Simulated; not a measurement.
# Two runs on MnO$_{2}$

System: MnO$_{2}$ (Pnnm, 6 atoms in the cell).
Method of run 1: DFT PBE+U, scalar-relativistic, plane waves, PAW, Ueff = 3 eV on Mn d, spin-polarised.

The structure derives from a Materials Project entry. Text and figures count atoms from 1; the logs count them from 0 in places.

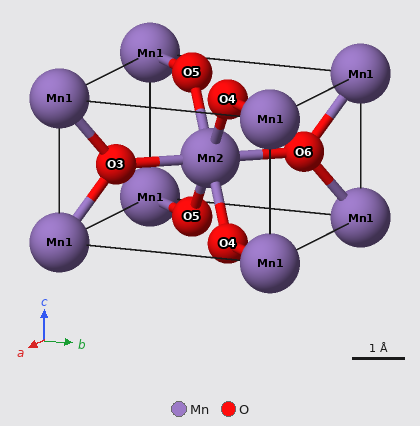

**Figure 1.** The structure as given in the input (ball-and-stick view of the cell of the calculation, seen slightly off an axis; atoms are numbered from 1 in the order of the input).

**Input file, run 1**
```yaml
crystal:
  lattice:
    - [4.33057597, 0.0, 0.0]
    - [0.0, 4.46231267, 0.0]
    - [0.0, 0.0, 2.8624768]
  atoms:
    - { symbol: Mn, position: [0.0, 0.0, 0.0], spin: 4.0 }
    - { symbol: Mn, position: [0.5, 0.5, 0.5], spin: -4.0 }
    - { symbol: O, position: [0.78600764, 0.17703733, 0.5] }
    - { symbol: O, position: [0.71399236, 0.67703733, 0.0] }
    - { symbol: O, position: [0.28600764, 0.32296267, 0.0] }
    - { symbol: O, position: [0.21399236, 0.82296267, 0.5] }
basis:
  ecutwfc: 420
kpoints:
  mp_grid: { grid: [8, 8, 12] }
hamiltonian:
  xc: pbe
  hubbard: { sites: [{ species: Mn, l: d, u_eff: 3.0 }] }
scf:
  occupations: { method: gaussian, width: 0.05 }
output:
  forces: true
  stress: true
  eigenvalues: true
  populations: true
magnetization:
  spin_polarized: true
```

Hardware: 2 threads of an Arm (aarch64) CPU, shared host.

**Output, shortened to warnings, some set-up lines, iterations and results (run 1)**
```
Basis set: ecut = 420 eV, 1081 PW (Γ), exchange–correlation on 60×60×40 points (8 copies of the dense FFT grid, shifted against one another)
Symmetry: 4 space group operations
k-points: 238 of 768
Initial density: superposition of atomic densities (chi_scale 0.1, normalization cell, long waves kept (reshape's long-wave potential 0.00 eV rms))
[...]
SCF iter   1: F=—  HF=-10063.207865 eV  |F-HF|=—  |Δ(HF+E_count)|=         —  Δρ=1.05e-1 (↑1.05e-1 ↓1.05e-1)  dr2=2.09e1  dr2_m=5.77e-1  M=-0.000 μB ∫|m|=6.955 μB  β_m=0.30  …
SCF iter   2: F=—  HF=-10061.885954 eV  |F-HF|=—  |Δ(HF+E_count)|=    1.32e0  Δρ=5.52e-2 (↑5.52e-2 ↓5.52e-2)  dr2=2.05e0  dr2_m=7.42e-1  M=0.000 μB ∫|m|=6.975 μB  β_m=0.30  …
SCF iter   3: F=—  HF=-10062.400669 eV  |F-HF|=—  |Δ(HF+E_count)|=   5.15e-1  Δρ=3.71e-2 (↑3.71e-2 ↓3.71e-2)  dr2=6.35e-1  dr2_m=4.21e-1  M=0.000 μB ∫|m|=6.867 μB  β_m=0.30  …
SCF iter   4: F=—  HF=-10062.894959 eV  |F-HF|=—  |Δ(HF+E_count)|=   4.94e-1  Δρ=2.51e-2 (↑2.51e-2 ↓2.51e-2)  dr2=3.44e-1  dr2_m=2.17e-1  M=-0.000 μB ∫|m|=6.758 μB  β_m=0.30  …
SCF iter   5: F=—  HF=-10063.105203 eV  |F-HF|=—  |Δ(HF+E_count)|=   2.10e-1  Δρ=2.54e-2 (↑2.54e-2 ↓2.54e-2)  dr2=4.08e-1  dr2_m=2.14e-1  M=0.000 μB ∫|m|=6.644 μB  β_m=0.30  …
[... 7 lines ...]
SCF iter  13: F=—  HF=-10063.391942 eV  |F-HF|=—  |Δ(HF+E_count)|=   4.16e-5  Δρ=6.36e-5 (↑6.36e-5 ↓6.29e-5)  dr2=4.52e-6  dr2_m=1.32e-6  M=0.000 μB ∫|m|=6.127 μB  β_m=0.89  …
SCF iter  14: F=—  HF=-10063.391942 eV  |F-HF|=—  |Δ(HF+E_count)|=   7.23e-7  Δρ=2.52e-5 (↑2.19e-5 ↓2.52e-5)  dr2=8.64e-7  dr2_m=4.04e-8  M=0.000 μB ∫|m|=6.127 μB  β_m=0.94  …
SCF iter  15: F=—  HF=-10063.391942 eV  |F-HF|=—  |Δ(HF+E_count)|=   1.62e-7  Δρ=2.73e-5 (↑2.73e-5 ↓2.35e-5)  dr2=1.36e-6  dr2_m=1.09e-8  M=-0.000 μB ∫|m|=6.126 μB  β_m=0.66  …
SCF iter  16: F=-10063.391942 eV  HF=-10063.391942 eV  |F-HF|=7.11e-9  |Δ(HF+E_count)|=   1.86e-7  Δρ=2.28e-6 (↑2.28e-6 ↓2.27e-6)  dr2=6.77e-9  dr2_m=9.19e-10  M=0.000 μB …
SCF 1 converged in 16 iterations: F = -10063.391942 eV  dr2 = 6.77e-9
SCF converged after 16 iterations
Magnetization: 0.0000 μB (27.0000 up, 27.0000 down)
Absolute magnetization: 6.1435 μB (∫|ρ↑−ρ↓|, with the PAW one-centre terms)
Spin contamination: 3.0182 ħ² per cell (⟨S²⟩ above its minimum at these occupations)
Per-site moments (μB) at R_I (Å): [(2.4832673248052006, 0.775162977375456), (-2.4832673575315165, 0.775162977375456), (0.026984202397801253, 0.775162977375456), (-0.026984250932756776, 0.775162977375456), (-0.026984250932756713, 0.775162977375456), (0.02698420239780122, 0.775162977375456)]
Free energy (F): -10063.391942 eV
Harris-Foulkes:  -10063.391942 eV  (|F-HF|=7.11e-9)
Internal energy: -10063.391942 eV  (E = F + TS)
E sigma→0 (E₀):  -10063.391942 eV
Fermi energy:    10.825381 eV
--- Per-component energies (eV) ---
  E_band       = -590.525366
  E_kinetic    = 1299.768414
  E_local      = -5427.228773  (includes V_loc(G=0)·N_el)
  E_nonlocal   = 664.616333
  E_hartree    = 2131.321834
  E_xc         = -521.587622
  E_vxc        = -666.576410  (∫ρ·V_xc dr)
  E_hubbard    = 4.021782  (on-site DFT+U / exact-exchange correction)
  E_vhub       = -7.018855  (the Hubbard potential's part of the band-sum identity)
  E_paw        = -3220.286187  (= ΣΔE_a)
  E_vpaw       = -716.740116  (= ΣTr[D̂ρ^β])
  E_aug_tail   = 0.009915  (compensation charges beyond the density's cutoff)
  E_ewald      = -4994.027639
  E_smearing   = -0.000000  (= −TS)
  E_closure    = 0.000000  (closes the sum)
  Σ components = -10063.391942   (vs F -10063.391942, Δ=0.00e0)
--- Forces (eV/Å), atoms counted from 1 ---
  atom   1  Mn     0.00000000     0.00000000     0.00000000
  atom   2  Mn     0.00000000     0.00000000     0.00000000
  atom   3  O     -0.04338526     0.07300984     0.00000000
  atom   4  O      0.04338516     0.07300942     0.00000000
  atom   5  O     -0.04338516    -0.07300942     0.00000000
  atom   6  O      0.04338526    -0.07300984     0.00000000
  max |Σ_I F_I| component: 0.00e0 eV/Å
--- Stress (GPa, compression-positive) ---
        5.808710       0.000011       0.000000
        0.000011       6.468601       0.000000
        0.000000       0.000000      10.459902
  P = ⅓ Tr σ = 7.5791 GPa (75.791 kbar)
Occupation matrices written to [file]
--- Löwdin populations: 6 sites ---
  site symbol       q [e]    m [muB]
     0     Mn     13.5700     2.8208
     1     Mn     13.5700    -2.8208
     2      O      6.6648     0.0376
     3      O      6.6648    -0.0376
     4      O      6.6648    -0.0376
     5      O      6.6648     0.0376
  spilling = 0.003718 (of n_electrons = 54.000000)
```

Run 2 used a changed input.

**The two runs side by side**

```csv
quantity,run 1,run 2
outcome,converged,converged
free energy per atom (eV),−1677.2320,−1676.7992
gap on the mesh (eV),0.47,0.46
net moment of the cell (μB),0.00,0.00
absolute moment of the cell (μB),6.14,6.57
pressure (GPa),7.58,11.11
largest force (eV/Å),0.085,0.084
SCF iterations,16,21
irreducible k-points,238,238
plane waves at Γ,1081,1081
wall time (shared host),49 s,57 s
```

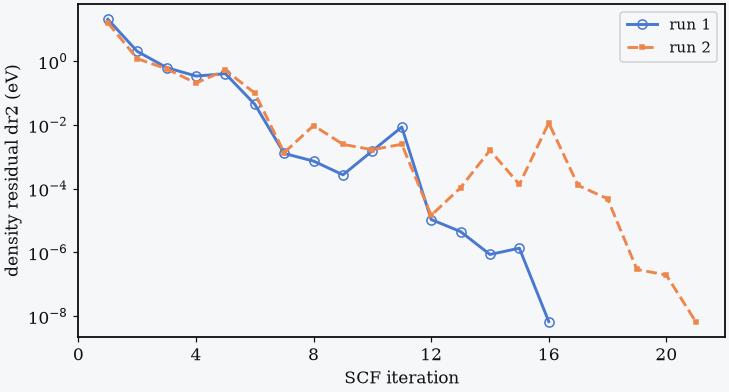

**Figure 2.** Convergence of the two runs: density residual dr2 against the SCF iteration. Run 1 takes 16 iterations in all, and run 2 takes 21.

What was changed in the input?

The change (lines with − go, lines with + come):
```diff
-  hubbard: { sites: [{ species: Mn, l: d, u_eff: 3.0 }] }
+  hubbard: { sites: [{ species: Mn, l: d, u_eff: 5.0 }] }
```

The total energies belong to different models, so their difference says nothing on which is more stable or more accurate. The pressure goes from 7.58 to 11.11 GPa. The SCF takes 21 iterations against 16.

**Output, shortened to warnings, some set-up lines, iterations and results (run 2)**
```
Basis set: ecut = 420 eV, 1081 PW (Γ), exchange–correlation on 60×60×40 points (8 copies of the dense FFT grid, shifted against one another)
Symmetry: 4 space group operations
k-points: 238 of 768
Initial density: superposition of atomic densities (chi_scale 0.1, normalization cell, long waves kept (reshape's long-wave potential 0.00 eV rms))
[...]
SCF iter   1: F=—  HF=-10060.278217 eV  |F-HF|=—  |Δ(HF+E_count)|=         —  Δρ=9.14e-2 (↑9.14e-2 ↓9.14e-2)  dr2=1.63e1  dr2_m=2.86e-1  M=-0.000 μB ∫|m|=7.699 μB  β_m=1.00  …
SCF iter   2: F=—  HF=-10059.362948 eV  |F-HF|=—  |Δ(HF+E_count)|=   9.15e-1  Δρ=3.48e-2 (↑3.48e-2 ↓3.48e-2)  dr2=1.21e0  dr2_m=1.01e-1  M=-0.000 μB ∫|m|=7.650 μB  β_m=1.00  …
SCF iter   3: F=—  HF=-10059.837715 eV  |F-HF|=—  |Δ(HF+E_count)|=   4.75e-1  Δρ=2.29e-2 (↑2.29e-2 ↓2.29e-2)  dr2=5.80e-1  dr2_m=1.08e-2  M=0.000 μB ∫|m|=7.566 μB  β_m=0.30  …
SCF iter   4: F=—  HF=-10060.246136 eV  |F-HF|=—  |Δ(HF+E_count)|=   4.08e-1  Δρ=1.22e-2 (↑1.22e-2 ↓1.22e-2)  dr2=2.07e-1  dr2_m=7.37e-3  M=0.000 μB ∫|m|=7.461 μB  β_m=0.30  …
SCF iter   5: F=—  HF=-10060.484365 eV  |F-HF|=—  |Δ(HF+E_count)|=   2.38e-1  Δρ=2.04e-2 (↑2.04e-2 ↓2.04e-2)  dr2=5.26e-1  dr2_m=6.54e-2  M=0.000 μB ∫|m|=7.271 μB  β_m=0.30  …
[... 12 lines ...]
SCF iter  18: F=—  HF=-10060.794943 eV  |F-HF|=—  |Δ(HF+E_count)|=   4.93e-5  Δρ=1.69e-4 (↑1.69e-4 ↓1.69e-4)  dr2=4.86e-5  dr2_m=2.88e-6  M=0.000 μB ∫|m|=6.551 μB  β_m=0.88  …
SCF iter  19: F=—  HF=-10060.794951 eV  |F-HF|=—  |Δ(HF+E_count)|=   7.73e-6  Δρ=1.69e-5 (↑1.69e-5 ↓1.69e-5)  dr2=2.94e-7  dr2_m=9.97e-8  M=0.000 μB ∫|m|=6.555 μB  β_m=0.94  …
SCF iter  20: F=—  HF=-10060.794951 eV  |F-HF|=—  |Δ(HF+E_count)|=   1.25e-7  Δρ=1.14e-5 (↑1.14e-5 ↓1.14e-5)  dr2=1.95e-7  dr2_m=9.61e-9  M=0.000 μB ∫|m|=6.555 μB  β_m=0.97  …
SCF iter  21: F=-10060.794951 eV  HF=-10060.794951 eV  |F-HF|=2.36e-9  |Δ(HF+E_count)|=   9.09e-9  Δρ=2.62e-6 (↑2.62e-6 ↓2.56e-6)  dr2=6.73e-9  dr2_m=1.24e-9  M=0.000 μB …
SCF 1 converged in 21 iterations: F = -10060.794951 eV  dr2 = 6.73e-9
SCF converged after 21 iterations
Magnetization: 0.0000 μB (27.0000 up, 27.0000 down)
Absolute magnetization: 6.5743 μB (∫|ρ↑−ρ↓|, with the PAW one-centre terms)
Spin contamination: 3.1422 ħ² per cell (⟨S²⟩ above its minimum at these occupations)
Per-site moments (μB) at R_I (Å): [(2.643509982786268, 0.775162977375456), (-2.6435103553104162, 0.775162977375456), (0.0012400129623993245, 0.775162977375456), (-0.001240015599294474, 0.775162977375456), (-0.0012400155992944749, 0.775162977375456), (0.0012400129623993917, 0.775162977375456)]
Free energy (F): -10060.794951 eV
Harris-Foulkes:  -10060.794951 eV  (|F-HF|=2.36e-9)
Internal energy: -10060.794951 eV  (E = F + TS)
E sigma→0 (E₀):  -10060.794951 eV
Fermi energy:    10.830210 eV
--- Per-component energies (eV) ---
  E_band       = -598.386087
  E_kinetic    = 1299.496329
  E_local      = -5423.376644  (includes V_loc(G=0)·N_el)
  E_nonlocal   = 664.780315
  E_hartree    = 2127.958460
  E_xc         = -521.731360
  E_vxc        = -666.752076  (∫ρ·V_xc dr)
  E_hubbard    = 6.278729  (on-site DFT+U / exact-exchange correction)
  E_vhub       = -12.276279  (the Hubbard potential's part of the band-sum identity)
  E_paw        = -3220.183082  (= ΣΔE_a)
  E_vpaw       = -716.181729  (= ΣTr[D̂ρ^β])
  E_aug_tail   = 0.009942  (compensation charges beyond the density's cutoff)
  E_ewald      = -4994.027639
  E_smearing   = -0.000000  (= −TS)
  E_closure    = 0.000000  (closes the sum)
  Σ components = -10060.794951   (vs F -10060.794951, Δ=0.00e0)
--- Forces (eV/Å), atoms counted from 1 ---
  atom   1  Mn     0.00000000     0.00000000     0.00000000
  atom   2  Mn     0.00000000     0.00000000     0.00000000
  atom   3  O     -0.06819769     0.04947188     0.00000000
  atom   4  O      0.06819916     0.04947207     0.00000000
  atom   5  O     -0.06819916    -0.04947207     0.00000000
  atom   6  O      0.06819769    -0.04947188     0.00000000
  max |Σ_I F_I| component: 1.39e-17 eV/Å
--- Stress (GPa, compression-positive) ---
        8.527262       0.000029       0.000000
        0.000029       9.058308       0.000000
        0.000000       0.000000      15.729672
  P = ⅓ Tr σ = 11.1051 GPa (111.051 kbar)
Occupation matrices written to [file]
--- Löwdin populations: 6 sites ---
  site symbol       q [e]    m [muB]
     0     Mn     13.5162     3.0230
     1     Mn     13.5162    -3.0230
     2      O      6.6895     0.0057
     3      O      6.6895    -0.0057
     4      O      6.6895    -0.0057
     5      O      6.6895     0.0057
  spilling = 0.003880 (of n_electrons = 54.000000)
```

For both runs: The electronic state found may not be the lowest one.
